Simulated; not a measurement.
**Geometry relaxation of Al24O35 (charge +1) (part 4 of 4)**

Continued. System: Al24O35 (defect cell, 59 atoms in the cell, total charge +1). Method: DFT PBE, scalar-relativistic, plane waves, PAW, spin-polarised; cutoff 420 eV, 2×2×2 k-mesh, Gaussian smearing of 0.01 eV, collinear spins. The structure derives from an entry of the Crystallography Open Database.

**Trajectory as extended XYZ (Å, eV, eV/Å), 3 of the 5 frames kept, from step=1 to step=5**
```
59
Lattice="0.0000 8.3289 0.0000 7.2131 -1.3882 -4.3745 -7.2131 -1.3882 -4.3745" Properties=species:S:1:pos:R:3:forces:R:3 step=1 energy=-32855.14798
Al    4.8105    5.5444   -4.1258    0.1617  -0.2804  -0.3801
Al    2.4021    1.3879   -4.1283   -0.2500   0.2549  -0.1274
Al   -4.8245    5.5357   -4.1310   -1.8703   0.4746   1.8992
Al   -0.0015   -0.0058   -8.4992   -0.0083   0.0339   0.0152
Al   -0.0005    5.5468   -4.1273    0.4684  -0.0656   0.0917
Al   -2.3991    1.4114   -4.1237    0.2280  -0.0335   0.3359
Al   -2.4026    6.9449   -2.4332    0.0729   0.3452   0.4015
Al    2.4024    1.3846   -6.8054   -0.3035  -0.3768   0.2322
Al    2.3887    6.9201   -2.4390   -1.7755   0.3365  -1.8386
Al   -0.0016    2.7782   -2.4342    0.0349  -0.0935   0.0173
Al   -0.0003    5.5543   -6.8057    0.4655  -0.0038  -0.1735
Al   -2.3990    1.3606   -6.8097    0.2430  -0.0326  -0.3739
Al   -2.4529    4.2378   -4.6624    1.6481  -2.3111   1.2389
Al   -4.7999    0.0024   -4.6180   -0.2511   0.5223   0.2362
Al    2.4069    4.1590   -4.6239   -0.1087  -0.2583  -0.1892
Al   -0.0068   -0.0014   -4.6211    0.1435   0.3612   0.1253
Al   -0.0028    5.5476   -0.2438   -0.5037  -0.1339   0.3195
Al    4.8131    0.0016   -4.6039    0.1484   0.2104  -0.2891
Al   -2.4000    4.1590   -1.9546    0.2026  -0.2278   0.5277
Al    2.4071   -1.3867   -6.3093   -0.0929   0.2188   0.1442
Al    2.4134    4.1579   -1.9406   -0.2190  -0.7312  -0.2404
Al   -0.0030    0.0013   -1.9411   -0.3597   0.1453  -0.2588
Al   -0.0068    2.7737   -6.3126    0.0818  -0.2957  -0.0966
Al   -2.4356   -1.4683   -6.2341    1.2136   2.2495  -1.7194
O     1.4757    2.7743   -1.0921    0.1044   0.0257  -0.0053
O     1.4793    5.5507   -5.4668   -0.0814   0.0012   0.0228
O    -0.9320    1.3861   -5.4668   -0.1787  -0.0073   0.0079
O    -0.9275    6.9390   -1.0923    0.1285  -0.0196  -0.0115
O     3.8749    1.3861   -5.4666   -0.0803   0.0321  -0.0442
O    -3.1394    2.6665   -5.4680   -0.1409   0.6793   0.0309
O     1.6846   -0.1222   -1.0907    1.1598  -0.6948   0.0963
O     1.6649    2.6610   -5.4675    0.0205   0.0689  -0.0901
O    -0.7323   -1.5082   -5.4644   -0.6221  -0.3852   0.0282
O    -0.7322    4.0513   -1.0955    0.0577   0.1508  -0.1074
O     4.0752   -1.5026   -5.4653   -0.0044  -0.0555   0.0867
O    -0.7320    4.2803   -5.4687   -0.7572   0.4171   0.1060
O    -3.1396    0.1055   -5.4652   -0.0880  -0.6293   0.0412
O     4.0752    4.2750   -5.4678   -0.0101   0.0273  -0.0939
O     1.6649    0.1113   -5.4660   -0.0041  -0.0669   0.0669
O     1.6850    5.6713   -1.0940    1.1567   0.5441  -0.1225
O    -0.7322    1.4970   -1.0888    0.0513  -0.1243   0.0718
O    -1.4722    2.7661   -7.6541   -0.0640   0.1253   0.0632
O     3.3295   -0.0119   -3.2806    0.2234  -0.8681   1.1143
O    -3.8832    4.1725   -3.2787    0.2414   0.7303  -1.0479
O     0.9383   -1.3936   -7.6550    0.0036  -0.1367   0.0181
O     0.9383    4.1658   -3.2783    0.0189   0.1684   0.0123
O    -1.4722    0.0063   -3.2793   -0.0534  -0.1387  -0.0832
O    -1.6686    5.6520   -7.6513   -0.4807  -0.0633   0.7955
O     3.1423    2.8853   -3.2807    0.0512   0.0874   0.1145
O    -4.0655    7.0475   -3.2888    0.1822  -0.6663  -0.7696
O     0.7379    1.4993   -7.6568    0.0913   0.1169  -0.0940
O     0.7314    7.0517   -3.2790    0.0798  -0.1177   0.1148
O    -1.6670    2.9001   -3.2771   -0.1781   0.2313  -0.1123
O     3.1476    5.4420   -3.2698    0.1959   0.4853   0.7057
O     0.7377    1.2730   -3.2769    0.0447  -0.0820   0.0742
O     0.7319    4.0496   -7.6549    0.1207   0.0070  -0.1513
O    -1.6668   -0.1284   -7.6559   -0.1104  -0.1701   0.1240
O    -1.6684    5.4490   -3.2817   -0.5149   0.0417  -0.7455
O    -4.0708    1.2748   -3.2780    0.0671  -0.0228  -0.1148
59
Lattice="0.0000 8.3289 0.0000 7.2131 -1.3882 -4.3745 -7.2131 -1.3882 -4.3745" Properties=species:S:1:pos:R:3:forces:R:3 step=3 energy=-32856.22126
Al    4.8047    5.5540   -4.1204   -0.0123   0.0158   0.0214
Al    2.4024    1.3934   -4.1228    0.0166   0.0088   0.0142
Al   -4.8857    5.5410   -4.0594    0.0471  -0.0011  -0.0388
Al    0.0155   -0.0036   -8.5028    0.0074  -0.0149  -0.0056
Al   -0.0126    5.5420   -4.1381    0.0023   0.0030   0.0567
Al   -2.4008    1.3598   -4.1198   -0.0151   0.0501  -0.0066
Al   -2.4082    6.9341   -2.4375   -0.0139  -0.0143  -0.0215
Al    2.4024    1.3777   -6.8098    0.0162  -0.0092  -0.0141
Al    2.3272    6.9471   -2.4987    0.0477   0.0003   0.0389
Al    0.0155    2.7747   -2.4298    0.0072   0.0160   0.0057
Al   -0.0126    5.5579   -6.7945    0.0022  -0.0024  -0.0568
Al   -2.4009    1.4113   -6.8126   -0.0157  -0.0507   0.0058
Al   -2.3574    4.0869   -4.5463   -0.0645   0.0498  -0.0255
Al   -4.7954   -0.0106   -4.6269   -0.0213  -0.0230  -0.0322
Al    2.3955    4.1596   -4.6180    0.0147   0.0132   0.0153
Al   -0.0052    0.0016   -4.6224    0.0139  -0.0045  -0.0309
Al   -0.0098    5.5471   -0.2446    0.0158   0.0328  -0.0055
Al    4.8103   -0.0100   -4.6561   -0.0094   0.0116   0.0589
Al   -2.4028    4.1691   -1.9019   -0.0086  -0.0110  -0.0589
Al    2.3954   -1.3886   -6.3145    0.0157  -0.0137  -0.0158
Al    2.4175    4.1698   -1.9309   -0.0204   0.0231   0.0311
Al   -0.0098    0.0003   -1.9387    0.0164  -0.0323   0.0036
Al   -0.0052    2.7693   -6.3101    0.0142   0.0062   0.0305
Al   -2.3574   -1.3157   -6.3862   -0.0640  -0.0505   0.0255
O     1.4803    2.7737   -1.0917    0.0047  -0.0005  -0.0001
O     1.4695    5.5499   -5.4663   -0.0129   0.0010  -0.0002
O    -0.9347    1.3855   -5.4663   -0.0010  -0.0003   0.0008
O    -0.9276    6.9382   -1.0917   -0.0079  -0.0004  -0.0008
O     3.8713    1.3856   -5.4662   -0.0050  -0.0007  -0.0001
O    -3.1331    2.6706   -5.4567   -0.0174  -0.1089  -0.0292
O     1.7231   -0.1571   -1.0999   -0.0683   0.1445   0.0007
O     1.6674    2.6630   -5.4706    0.0168  -0.0268   0.0086
O    -0.7502   -1.5007   -5.4790    0.0762  -0.0311   0.0509
O    -0.7258    4.0546   -1.0981   -0.0006  -0.0053   0.0203
O     4.0679   -1.5100   -5.4742    0.0032   0.0060   0.0020
O    -0.7501    4.2717   -5.4535    0.0755   0.0316  -0.0508
O    -3.1331    0.1006   -5.4758   -0.0169   0.1079   0.0292
O     4.0679    4.2810   -5.4582    0.0037  -0.0052  -0.0029
O     1.6675    0.1081   -5.4620    0.0150   0.0267  -0.0073
O     1.7230    5.7045   -1.0837   -0.0676  -0.1443   0.0007
O    -0.7258    1.4929   -1.0856   -0.0003   0.0047  -0.0186
O    -1.4747    2.7811   -7.6518    0.0319  -0.0176  -0.0505
O     3.3410   -0.0190   -3.2553   -0.0266   0.0937  -0.1127
O    -3.8721    4.1781   -3.3028   -0.0265  -0.0923   0.1122
O     0.9375   -1.4048   -7.6600   -0.0055   0.0129   0.0046
O     0.9375    4.1758   -3.2725   -0.0050  -0.0133  -0.0044
O    -1.4746   -0.0100   -3.2806    0.0312   0.0177   0.0501
O    -1.6881    5.6677   -7.6302    0.0509  -0.0200  -0.0642
O     3.1432    2.9015   -3.2746   -0.0291  -0.0401  -0.0570
O    -4.0603    7.0176   -3.3178    0.0206   0.0950   0.0956
O     0.7420    1.5085   -7.6626   -0.0130  -0.0297  -0.0087
O     0.7035    7.0461   -3.2950   -0.0690   0.0472  -0.0277
O    -1.6677    2.8759   -3.2623    0.0475  -0.1400   0.0832
O     3.1527    5.4704   -3.2402    0.0204  -0.0941  -0.0953
O     0.7422    1.2627   -3.2700   -0.0157   0.0279   0.0097
O     0.7036    4.0539   -7.6377   -0.0702  -0.0479   0.0287
O    -1.6677   -0.1047   -7.6703    0.0468   0.1387  -0.0825
O    -1.6882    5.4323   -3.3023    0.0513   0.0195   0.0636
O    -4.0698    1.2577   -3.2833   -0.0298   0.0400   0.0568
59
Lattice="0.0000 8.3289 0.0000 7.2131 -1.3882 -4.3745 -7.2131 -1.3882 -4.3745" Properties=species:S:1:pos:R:3:forces:R:3 step=5 energy=-32856.22881
Al    4.8061    5.5546   -4.1216   -0.0037  -0.0012  -0.0062
Al    2.4012    1.3958   -4.1244    0.0012   0.0016   0.0026
Al   -4.8838    5.5407   -4.0581    0.0009  -0.0014  -0.0053
Al    0.0162   -0.0033   -8.5041   -0.0037   0.0008   0.0015
Al   -0.0111    5.5424   -4.1349    0.0048  -0.0019   0.0019
Al   -2.4029    1.3607   -4.1182    0.0068   0.0028   0.0038
Al   -2.4070    6.9335   -2.4364   -0.0038   0.0015   0.0064
Al    2.4012    1.3753   -6.8081    0.0008  -0.0021  -0.0027
Al    2.3292    6.9475   -2.4999    0.0011   0.0012   0.0051
Al    0.0162    2.7743   -2.4284   -0.0036  -0.0009  -0.0014
Al   -0.0111    5.5576   -6.7976    0.0048   0.0019  -0.0019
Al   -2.4028    1.4104   -6.8143    0.0066  -0.0028  -0.0042
Al   -2.3583    4.0857   -4.5477   -0.0015  -0.0098   0.0085
Al   -4.7982   -0.0091   -4.6266   -0.0020   0.0031  -0.0016
Al    2.3977    4.1602   -4.6190    0.0012  -0.0031   0.0018
Al   -0.0046    0.0029   -4.6243    0.0037   0.0061  -0.0014
Al   -0.0106    5.5472   -0.2439   -0.0017  -0.0038  -0.0005
Al    4.8107   -0.0068   -4.6535   -0.0026  -0.0001  -0.0037
Al   -2.4024    4.1660   -1.9045   -0.0024   0.0001   0.0037
Al    2.3977   -1.3891   -6.3134    0.0013   0.0029  -0.0021
Al    2.4148    4.1684   -1.9313   -0.0017  -0.0035   0.0013
Al   -0.0106    0.0002   -1.9396   -0.0015   0.0039   0.0003
Al   -0.0046    2.7682   -6.3082    0.0035  -0.0060   0.0011
Al   -2.3583   -1.3146   -6.3848   -0.0015   0.0096  -0.0081
O     1.4805    2.7737   -1.0917    0.0029   0.0000   0.0000
O     1.4694    5.5500   -5.4663   -0.0005   0.0001  -0.0001
O    -0.9359    1.3855   -5.4663    0.0021   0.0000   0.0001
O    -0.9267    6.9382   -1.0917   -0.0027  -0.0001  -0.0001
O     3.8710    1.3855   -5.4662    0.0006   0.0000   0.0000
O    -3.1350    2.6656   -5.4579   -0.0016   0.0017  -0.0032
O     1.7200   -0.1511   -1.0993   -0.0005   0.0070  -0.0009
O     1.6678    2.6618   -5.4703    0.0022   0.0017   0.0015
O    -0.7481   -1.5022   -5.4766   -0.0055  -0.0032   0.0031
O    -0.7252    4.0539   -1.0981   -0.0007  -0.0022   0.0003
O     4.0692   -1.5090   -5.4721    0.0015   0.0008   0.0026
O    -0.7481    4.2732   -5.4559   -0.0055   0.0031  -0.0032
O    -3.1350    0.1055   -5.4746   -0.0016  -0.0017   0.0032
O     4.0692    4.2801   -5.4604    0.0014  -0.0008  -0.0025
O     1.6678    0.1093   -5.4622    0.0018  -0.0016  -0.0011
O     1.7200    5.6984   -1.0842   -0.0006  -0.0066   0.0013
O    -0.7252    1.4935   -1.0855   -0.0006   0.0023   0.0000
O    -1.4740    2.7798   -7.6550    0.0011  -0.0008  -0.0066
O     3.3405   -0.0141   -3.2604    0.0002  -0.0005   0.0012
O    -3.8726    4.1732   -3.2975    0.0004   0.0010  -0.0016
O     0.9369   -1.4037   -7.6596    0.0012   0.0010   0.0002
O     0.9369    4.1747   -3.2729    0.0012  -0.0009  -0.0001
O    -1.4740   -0.0087   -3.2775    0.0009   0.0007   0.0066
O    -1.6849    5.6698   -7.6347    0.0010   0.0044   0.0078
O     3.1415    2.8996   -3.2782   -0.0046  -0.0022  -0.0051
O    -4.0607    7.0222   -3.3117    0.0005   0.0022   0.0014
O     0.7415    1.5060   -7.6618   -0.0029  -0.0046  -0.0034
O     0.7021    7.0497   -3.2952    0.0041   0.0038   0.0039
O    -1.6666    2.8685   -3.2587   -0.0004  -0.0090   0.0004
O     3.1524    5.4659   -3.2463    0.0007  -0.0021  -0.0015
O     0.7416    1.2650   -3.2707   -0.0033   0.0045   0.0036
O     0.7021    4.0503   -7.6374    0.0040  -0.0037  -0.0037
O    -1.6666   -0.0974   -7.6738   -0.0004   0.0090  -0.0004
O    -1.6849    5.4302   -3.2978    0.0011  -0.0047  -0.0080
O    -4.0716    1.2596   -3.2798   -0.0046   0.0022   0.0052
```

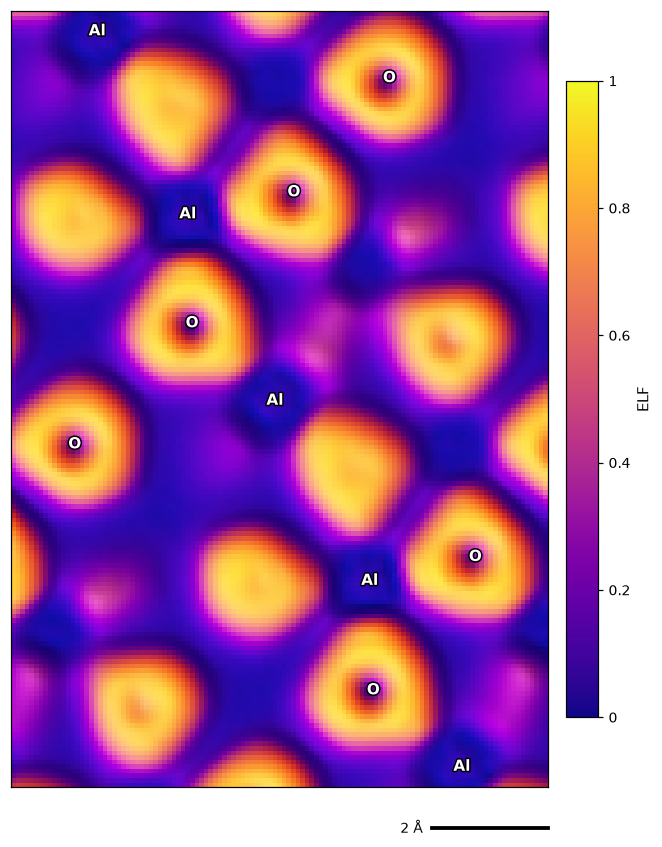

Figure 1. ELF on the (110) plane of the calculation cell. Atoms in the plane: Al and O. Al–O (1.87 Å): the ELF is about 0.85 at the midpoint. Al–O (1.87 Å): the ELF is about 0.85 at the midpoint. Al–O (1.96 Å): the ELF is about 0.75 at the midpoint. Al–O (2.01 Å): the ELF is about 0.75 at the midpoint. Al–O (2.01 Å): the ELF is about 0.75 at the midpoint. In a PAW calculation such maps are meaningful between the atoms, not at the nuclei.

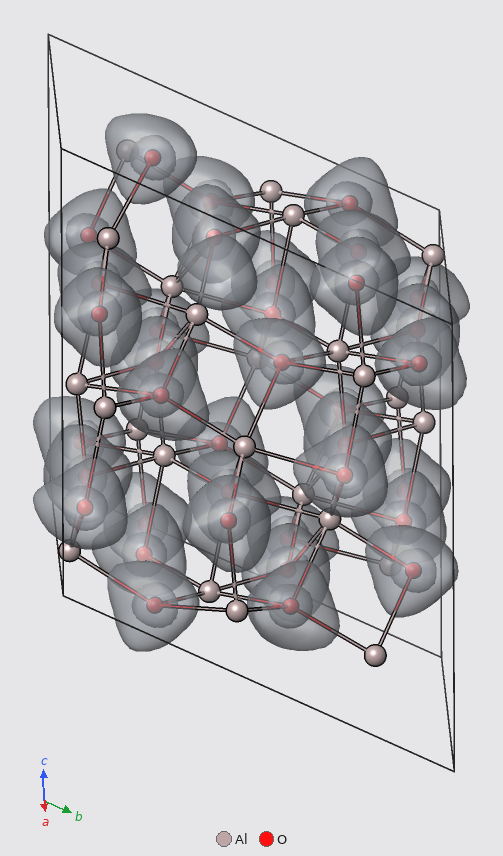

Figure 2. Isosurface of the ELF at 0.75 (grey), seen at an oblique angle. Only the valence region is drawn (cores and ρ < 0.01 e/Å³ removed). Sticks mark near contacts. The outline is the calculation cell. Values along some short contacts: Al–O (1.81 Å): the ELF is about 0.85 at the midpoint. Al–O (1.86 Å): the ELF is about 0.80 at the midpoint.

**Results in brief**

| quantity | value |
| --- | --- |
| outcome | converged |
| electrons treated | 281 |
| free energy | −32856.2288 eV |
| Fermi energy | 10.436 eV |
| gap on the k-point mesh | 1.48 eV |
| net moment of the cell | 1.00 μB |
| integrated absolute moment | 1.04 μB |
| final volume | 525.61 Å³ |
| largest force (length of the vector) at the end | 0.013 eV/Å |
| hardware | 8 threads of Oxide Virtual Turin-like (Zen 5), 32 GiB of memory available, shared host |
| wall time | 80 s (CPU time 9.3 min) |
| peak memory | 3.7 GiB |

The cell is charged and computed with a neutralising background, so its energy and pressure depend on the cell and aren't those of a real crystal.
